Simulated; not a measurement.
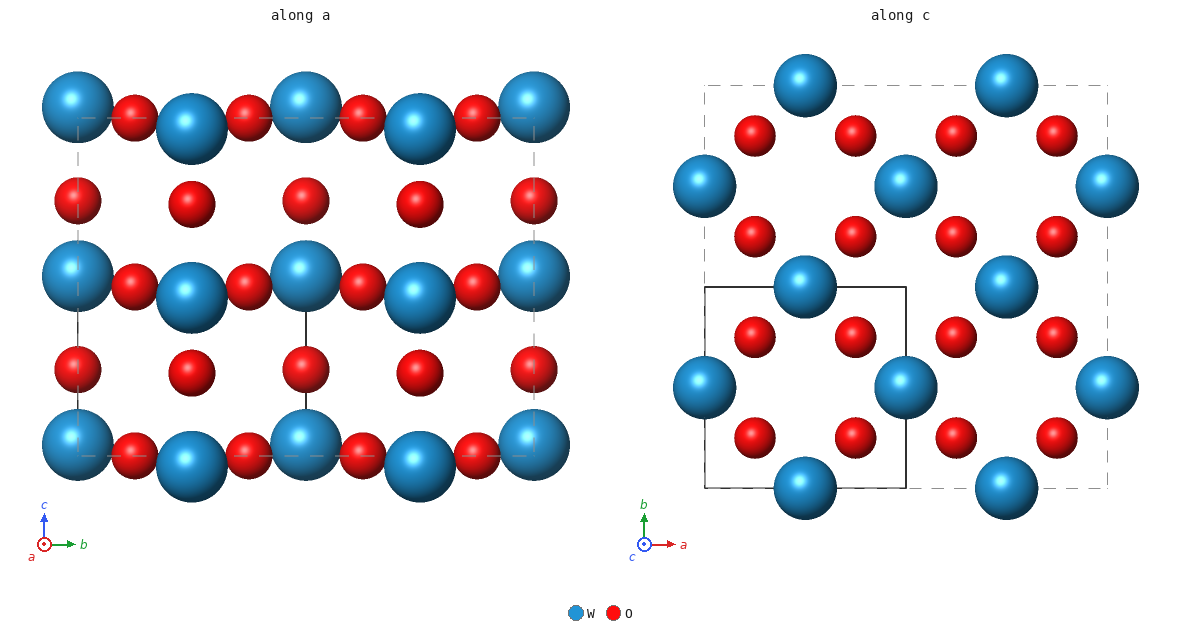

Shown here is a spheres-only view of the crystal, taken along the a axis and along the c axis. One conventional unit cell is drawn solid; the view covers 2×2×2 cells.

WO$_{3}$, space group P4/nmm (No. 129), a = 5.31 Å, b = 5.31 Å, c = 3.93 Å, α = 90.00°, β = 90.00°, γ = 90.00°.

All computed values are from the program, DFT PBEsol, scalar-relativistic, plane waves, PAW. Settings: a basis cut at 420 eV, k-points about 0.20 Å⁻¹ apart, Gaussian smearing of 0.05 eV, no spin polarisation.

Question: What is the band gap, if any?

Answer: A semiconductor at this level, with a gap of 0.57 eV on the k-mesh (the true edges may lie between mesh points, so the gap can be somewhat smaller).

Question: What pressure does the calculation give for this cell?

Answer: The computed pressure is 0.0 GPa, close to zero.

The structure was taken from a structure as deposited in the Crystallography Open Database. Earlier steps of the study may have refined or changed the cell and positions. It was run through an electronic-structure code as a DFT input.

Time and hardware: the PBEsol single point behind this (16 atoms in its input) needed 31 s of wall time on 2 threads of Arm Neoverse V1, with a peak memory of 0.8 GiB. The host was shared, so the time is rough. The program was a development build.
